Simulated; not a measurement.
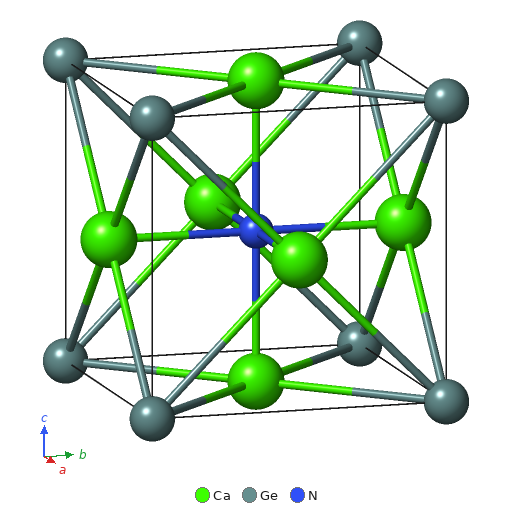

System: Ca₃GeN, space group Pm-3m (No. 221). The picture shows the conventional cell.

The cell holds 5 atoms.

How it was computed, with an electronic-structure code: volume and cell lengths of one structure relaxed by several density functionals; plane waves with PAW datasets, Γ-centred k mesh. All runs: no spin polarisation.

- occupations: Gaussian
- smearing width: 0.1 eV

The space group named is that of the starting cell.

Predict the volume by functional. The cases: PBE; PBEsol; PBE+D3(BJ).

PBEsol gives 21.507 Å³/atom, PBE+D3(BJ) 21.510 Å³/atom and PBE 22.359 Å³/atom.

| functional | volume (Å³/atom) |
| --- | --- |
| PBE | 22.359 |
| PBEsol | 21.507 |
| PBE+D3(BJ) | 21.510 |

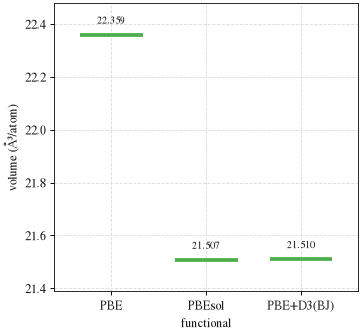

Note: no spin polarisation, a magnetic state may lie lower.

Wall time of the runs with 5 atoms in the input, where recorded: PBE cell relaxation, 27 s; PBE+D3(BJ) cell relaxation, 40 s; PBEsol cell relaxation, 41 s. They ran on one thread (processor not recorded). Each time covers all that its run computed. The program was a development build.
